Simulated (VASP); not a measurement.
# SnS (P1) in VASP: convergence with ENAUG

Aim: find how far ENAUG must go before the results for SnS settle, at r2SCAN. This setting moves, with any that are tied to it; all else stays.

Everything below comes from runs of VASP 6.6.1. Logs are shortened: lines on timing, memory, paths and dates and some standing lists are left out, and cuts for length are marked.

## Step 1: The cell of the first run

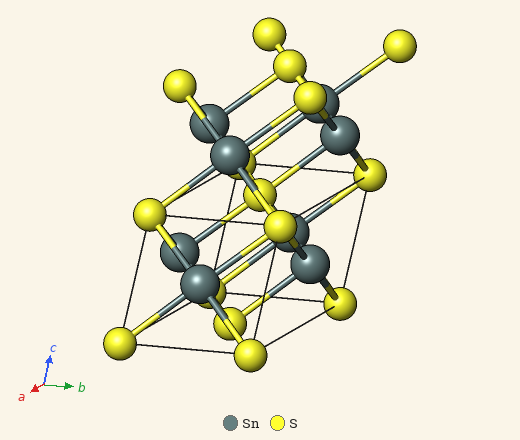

The structure, seen slightly off an axis (tin teal, sulfur yellow).

The cell isn't the ideal one: atoms moved at random, drawn with an rms of 0.02 Å.

## Step 2: With ENAUG 300

INCAR reads:

```
PREC = Medium ; ENCUT = 520
EDIFF = 1E-6 ; ISMEAR = 0
SIGMA = 0.02 ; LREAL = False
LASPH = True ; NELM = 100
ALGO = Normal ; ISIF = 2
LWAVE = False ; LCHARG = False
METAGGA = R2SCAN ; LMIXTAU = True
ENAUG = 300
```

KPOINTS reads:

```
Automatic mesh
0
Gamma
  6 6 6
```

POSCAR reads:

```
SnS
1.0
    0.0000000000      2.9000000000      2.9000000000
    2.9000000000      0.0000000000      2.9000000000
    2.9000000000      2.9000000000      0.0000000000
Sn S
1 1
Direct
    0.5028020000      0.4982140000      0.5026720000
   -0.0044790000      0.0005100000     -0.0026590000
```

Potentials or basis: VASP PAW PBE potentials, release 64 (Sn_d, S).

Command:

```
> cat potpaw_PBE.64/Sn_d/POTCAR potpaw_PBE.64/S/POTCAR > POTCAR
> mpirun -np 1 vasp_std > vasp.out
```

OUTCAR:

```text
PREC = Medium
   ENCUT = 520
   EDIFF = 1E-6
   ISMEAR = 0
   LREAL = False
   LASPH = True
   NELM = 100
   ISIF = 2
   METAGGA = R2SCAN

 Found    112 irreducible k-points:

 Following reciprocal coordinates:
            Coordinates               Weight
  0.000000  0.000000  0.000000      1.000000
  0.166667  0.000000  0.000000      2.000000
  0.000000  0.166667  0.000000      2.000000
  0.000000  0.000000  0.166667      2.000000
  0.166667  0.166667  0.166667      2.000000
  0.333333  0.000000  0.000000      2.000000
   k-points           NKPTS =    112   k-points in BZ     NKDIM =    112   number of bands    NBANDS=     14
   number of dos      NEDOS =    301   number of ions     NIONS =      2
   total plane-waves  NPLWV =  13824
   dimension x,y,z NGX =    24 NGY =   24 NGZ =   24
   dimension x,y,z NGXF=    24 NGYF=   24 NGZF=   24
   ions per type =               1   1
   NGX,Y,Z   is equivalent  to a cutoff of   9.73,  9.73,  9.73 a.u.
   NGXF,Y,Z  is equivalent  to a cutoff of   9.73,  9.73,  9.73 a.u.
 SYSTEM =  unknown system
   PREC   = medium    normal or accurate (medium, high low for compatibility)
   ISTART =      0    job   : 0-new  1-cont  2-samecut
   ICHARG =      2    charge: 1-file 2-atom 10-const
   ISPIN  =      1    spin polarized calculation?
   LNONCOLLINEAR =      F non collinear calculations
   LSORBIT =      F    spin-orbit coupling
   LASPH  =      T    aspherical Exc in radial PAW
   ENCUT  =  520.0 eV  38.22 Ry    6.18 a.u.   7.63  7.63  7.63*2*pi/ulx,y,z
   NELM   =    100;   NELMIN=  2; NELMDL= -5     # of ELM steps
   EDIFF  = 0.1E-05   stopping-criterion for ELM
   LREAL  =      F    real-space projection
   EDIFFG = 0.1E-04   stopping-criterion for IOM
   NSW    =      0    number of steps for IOM
   IBRION =     -1    ionic relax: 0-MD 1-quasi-New 2-CG
   NFREE  =      0    steps in history (QN), initial steepest desc. (CG)
   ISIF   =      2    stress and relaxation
   ISYM   =      2    0-nonsym 1-usesym 2-fastsym
   POTIM  = 0.5000    time-step for ionic-motion
[... 46 lines left out ...]

 k-point     1 :       0.0000    0.0000    0.0000
  band No.  band energies     occupation
      1     -15.8265      2.00000
      2     -15.8262      2.00000
      3     -15.8260      2.00000
      4     -15.8206      2.00000
      5     -15.8203      2.00000
      6      -8.1966      2.00000
      7       1.7482      2.00000
      8       3.6893      2.00000
      9       3.6936      2.00000
     10       3.6956      2.00000
     11      11.6309      0.00000
     12      11.6349      0.00000
     13      11.6547      0.00000
     14      12.8702      0.00000
[... 71 lines left out ...]
      1     -15.8325      2.00000
      2     -15.8311      2.00000
      3     -15.8231      2.00000
      4     -15.8101      2.00000
      5     -15.8083      2.00000
      6      -7.4222      2.00000
      7      -1.2601      2.00000
      8       3.8422      2.00000
      9       3.8480      2.00000
     10       6.0304      2.00000
     11       8.2720      0.00000
     12       8.7106      0.00000
     13       8.7162      0.00000
     14      13.9667      0.00000

 [... further k-points ...]

------------------------ aborting loop because EDIFF is reached ----------------------------------------

  FORCE on cell =-STRESS in cart. coord.  units (eV):
  Direction    XX          YY          ZZ          XY          YZ          ZX
  --------------------------------------------------------------------------------------
  -------------------------------------------------------------------------------------
  Total       -0.0429145     -0.0295512     -0.0419902      0.0097603      0.0108143      0.0088598
  in kB       -1.4095817     -0.9706479     -1.3792234      0.3205900      0.3552115      0.2910114
  external PRESSURE =      -1.2531510 kB  Pullay stress =       0.0000000 kB

 VOLUME and BASIS-vectors are now :
 -----------------------------------------------------------------------------
  energy-cutoff  :      520.00
  volume of cell :       48.78
      direct lattice vectors                 reciprocal lattice vectors
     0.000000000  2.900000000  2.900000000    -0.172413793  0.172413793  0.172413793
     2.900000000  0.000000000  2.900000000     0.172413793 -0.172413793  0.172413793
     2.900000000  2.900000000  0.000000000     0.172413793  0.172413793 -0.172413793

 POSITION                                       TOTAL-FORCE (eV/Angst)
 -----------------------------------------------------------------------------------
      2.90257      2.91587      2.90295         0.007763      0.035170      0.010211
      2.89377      5.77930      2.88849        -0.007763     -0.035170     -0.010211
 -----------------------------------------------------------------------------------
    total drift:                                0.009572      0.045841      0.010686

  FREE ENERGIE OF THE ION-ELECTRON SYSTEM (eV)
  ---------------------------------------------------
  free  energy   TOTEN  =       -33.5502306904 eV

  energy  without entropy=      -33.5502306904  energy(sigma->0) =      -33.55023069
```

OSZICAR:

```text
N       E                     dE             d eps       ncg     rms          rms(c)
DAV:   1     0.999733910146E+02    0.99973E+02   -0.10575E+04  3196   0.189E+03
DAV:   2    -0.250083659705E+02   -0.12498E+03   -0.12270E+03  3376   0.402E+02
DAV:   3    -0.370284738769E+02   -0.12020E+02   -0.11852E+02  4066   0.105E+02
DAV:   4    -0.373351862938E+02   -0.30671E+00   -0.30657E+00  3372   0.185E+01
DAV:   5    -0.373440280009E+02   -0.88417E-02   -0.88411E-02  4446   0.324E+00    0.625E+00
DAV:   6    -0.335162376235E+02    0.38278E+01   -0.15330E+00  3712   0.191E+01    0.514E+00
DAV:   7    -0.334242608351E+02    0.91977E-01   -0.45055E-01  3388   0.850E+00    0.172E+00
DAV:   8    -0.335011164192E+02   -0.76856E-01   -0.41254E-01  3136   0.706E+00    0.110E+00
DAV:   9    -0.334699493389E+02    0.31167E-01   -0.22026E-01  3136   0.461E+00    0.381E-01
DAV:  10    -0.335448817071E+02   -0.74932E-01   -0.38464E-02  3292   0.151E+00    0.165E-01
DAV:  11    -0.335500937627E+02   -0.52121E-02   -0.62351E-03  3604   0.725E-01    0.812E-02
DAV:  12    -0.335492851068E+02    0.80866E-03   -0.27166E-03  3364   0.524E-01    0.616E-02
DAV:  13    -0.335502556321E+02   -0.97053E-03   -0.10015E-03  3280   0.349E-01    0.367E-02
DAV:  14    -0.335502159851E+02    0.39647E-04   -0.21506E-04  3730   0.134E-01    0.168E-02
DAV:  15    -0.335502269429E+02   -0.10958E-04   -0.46216E-05  3358   0.661E-02    0.126E-02
DAV:  16    -0.335502301726E+02   -0.32297E-05   -0.25700E-06  3430   0.189E-02    0.841E-03
DAV:  17    -0.335502306904E+02   -0.51781E-06   -0.57084E-07  2090   0.828E-03
   1 F= -.33550231E+02 E0= -.33550231E+02  d E =-.806476E-23
```

Run time: 3.5 min. Hardware: 1 thread of Intel Xeon Platinum 8259CL at 2.50GHz (Skylake/Cascade Lake), shared host; peak memory 0.18 GiB.

Results:

```yaml
Free_energy: -33.5502 eV
Pressure: -0.1 GPa
Largest_force: 0.037 eV/Å
Band_gap_on_the_k_mesh: 0.53 eV, direct
```

## Step 3: With ENAUG 400

Changes to INCAR since step 2:

```diff
@@ -7,2 +7,2 @@
 METAGGA = R2SCAN ; LMIXTAU = True
-ENAUG = 300
+ENAUG = 400
```

KPOINTS is that of step 2.

POSCAR is that of step 2.

Potentials or basis: VASP PAW PBE potentials, release 64 (Sn_d, S).

Command:

```
> cat potpaw_PBE.64/Sn_d/POTCAR potpaw_PBE.64/S/POTCAR > POTCAR
> mpirun -np 1 vasp_std > vasp.out
```

Wall time 3.1 min (1 thread of Intel Xeon Platinum 8259CL at 2.50GHz (Skylake/Cascade Lake), shared host); peak memory 0.18 GiB.

What came out:

| Quantity | Value |
| --- | --- |
| Free energy | -33.5499 eV |
| Pressure | -0.2 GPa |
| Largest force | 0.013 eV/Å |
| Band gap on the k mesh | 0.53 eV, direct |

## Step 4: With ENAUG 500

Changes to INCAR since step 3:

```diff
@@ -7,2 +7,2 @@
 METAGGA = R2SCAN ; LMIXTAU = True
-ENAUG = 400
+ENAUG = 500
```

KPOINTS is that of step 3.

POSCAR is that of step 3.

Command:

```
> cat potpaw_PBE.64/Sn_d/POTCAR potpaw_PBE.64/S/POTCAR > POTCAR
> mpirun -np 1 vasp_std > vasp.out
```

It took 3 min on 1 thread of Intel Xeon Platinum 8259CL at 2.50GHz (Skylake/Cascade Lake), shared host; peak memory 0.18 GiB.

What came out:

| Item | Value |
| --- | --- |
| Free energy | -33.5474 eV |
| Pressure | -0.1 GPa |
| Largest force | 0.020 eV/Å |
| Band gap on the k mesh | 0.53 eV, direct |

## Step 5: With ENAUG 700

Changes to INCAR since step 4:

```diff
@@ -7,2 +7,2 @@
 METAGGA = R2SCAN ; LMIXTAU = True
-ENAUG = 500
+ENAUG = 700
```

KPOINTS is that of step 4.

POSCAR is that of step 4.

Command:

```
> cat potpaw_PBE.64/Sn_d/POTCAR potpaw_PBE.64/S/POTCAR > POTCAR
> mpirun -np 1 vasp_std > vasp.out
```

It took 3.5 min on 1 thread of Intel Xeon Platinum 8259CL at 2.50GHz (Skylake/Cascade Lake), shared host; peak memory 0.19 GiB.

What came out:

```
Free energy            : -33.5470 eV
Pressure               : -0.1 GPa
Largest force          : 0.013 eV/Å
Band gap on the k mesh : 0.53 eV, direct
```

## Step 6: With ENAUG 900

Changes to INCAR since step 5:

```diff
@@ -7,2 +7,2 @@
 METAGGA = R2SCAN ; LMIXTAU = True
-ENAUG = 700
+ENAUG = 900
```

KPOINTS is that of step 5.

POSCAR is that of step 5.

Potentials or basis: VASP PAW PBE potentials, release 64 (Sn_d, S).

Command:

```
> cat potpaw_PBE.64/Sn_d/POTCAR potpaw_PBE.64/S/POTCAR > POTCAR
> mpirun -np 1 vasp_std > vasp.out
```

Wall time 3.1 min (1 thread of Intel Xeon Platinum 8259CL at 2.50GHz (Skylake/Cascade Lake), shared host); peak memory 0.19 GiB.

Results:

| Property | Result |
| --- | --- |
| Free energy | -33.5467 eV |
| Pressure | -0.1 GPa |
| Largest force | 0.015 eV/Å |
| Band gap on the k mesh | 0.53 eV, direct |

## Step 7: With ENAUG 1200

Changes to INCAR since step 6:

```diff
@@ -7,2 +7,2 @@
 METAGGA = R2SCAN ; LMIXTAU = True
-ENAUG = 900
+ENAUG = 1200
```

KPOINTS is that of step 6.

POSCAR is that of step 6.

Command:

```
> cat potpaw_PBE.64/Sn_d/POTCAR potpaw_PBE.64/S/POTCAR > POTCAR
> mpirun -np 1 vasp_std > vasp.out
```

Wall time 2.5 min (1 thread of Intel Xeon Platinum 8259CL at 2.50GHz (Skylake/Cascade Lake), shared host); peak memory 0.2 GiB.

Results:

- Free energy: -33.5468 eV
- Pressure: -0.1 GPa
- Largest force: 0.017 eV/Å
- Band gap on the k mesh: 0.53 eV, direct

## Step 8: With ENAUG 1600

Changes to INCAR since step 7:

```diff
@@ -7,2 +7,2 @@
 METAGGA = R2SCAN ; LMIXTAU = True
-ENAUG = 1200
+ENAUG = 1600
```

KPOINTS is that of step 7.

POSCAR is that of step 7.

Command:

```
> cat potpaw_PBE.64/Sn_d/POTCAR potpaw_PBE.64/S/POTCAR > POTCAR
> mpirun -np 1 vasp_std > vasp.out
```

Wall time 2.6 min (1 thread of Intel Xeon Platinum 8259CL at 2.50GHz (Skylake/Cascade Lake), shared host); peak memory 0.21 GiB.

It converged, with:

```
Free energy            : -33.5470 eV
Pressure               : -0.1 GPa
Largest force          : 0.016 eV/Å
Band gap on the k mesh : 0.53 eV, direct
```

## Step 9: The series at a glance

| ENAUG | energy less the tightest run, at zero smearing (meV/atom) | pressure (GPa) | largest force (eV/Å) | SCF cycles | CPU time (s) | peak memory (GiB) |
| --- | --- | --- | --- | --- | --- | --- |
| 300 | -1.62 | -0.13 | 0.037 | 17 | 130 | 0.18 |
| 400 | -1.48 | -0.18 | 0.013 | 17 | 130 | 0.18 |
| 500 | -0.21 | -0.06 | 0.020 | 17 | 130 | 0.18 |
| 700 | 0.01 | -0.09 | 0.013 | 17 | 160 | 0.19 |
| 900 | 0.14 | -0.11 | 0.015 | 17 | 150 | 0.19 |
| 1200 | 0.09 | -0.12 | 0.017 | 17 | 120 | 0.2 |
| 1600 | 0.00 | -0.11 | 0.016 | 17 | 120 | 0.21 |

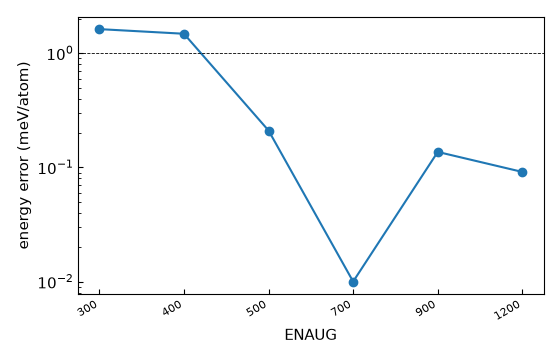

Size of the energy error against the tightest run, which is left out; errors under 0.01 meV/atom are drawn at 0.01, and the dashed line marks 1 meV/atom.

Against the tightest run, the energy stays within 1 meV/atom from 500 on; the pressure stays within 0.1 GPa from 300 on; the largest force stays within 0.005 eV/Å from 400 on. The tightest run that finished is the yardstick and may itself not be fully converged.

Caveats: the PAW data sets were made with another functional, which shifts forces and pressure a little; spin-orbit coupling is left out, which moves the levels of the heavy elements.
